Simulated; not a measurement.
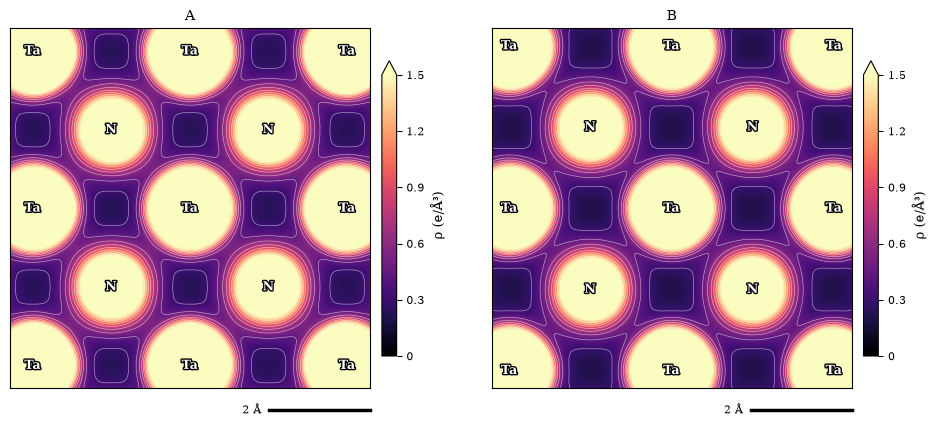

TaN. The valence pseudo-density of two cells that differ in size, on the (101) plane of each (indices in the axes of the calculation cell), at one length scale and on one colour scale; one has 10.6 and the other 11.7 Å³ an atom.

Level of theory: DFT r2SCAN, scalar-relativistic, plane waves, PAW.

The density is the valence pseudo-density of a PAW calculation; it isn't the true density close to the nuclei.

**Which is the denser cell? Describe the effect of the change.**

Panel A is the smaller cell, by 9 % in volume. From the larger cell to the smaller, the shortest Ta–N contact goes from 2.27 to 2.20 Å, and the density at its midpoint from 0.46 to 0.53 e/Å³; the pressure goes from −27 to 0.0 GPa.

Of two timed runs behind this (r2SCAN single point), the shorter took 23 s of wall time and the longer 32 s, on one thread of Arm Neoverse V1 or Intel Xeon at 2.5 GHz (Skylake/Cascade Lake). Shared hosts; development build.
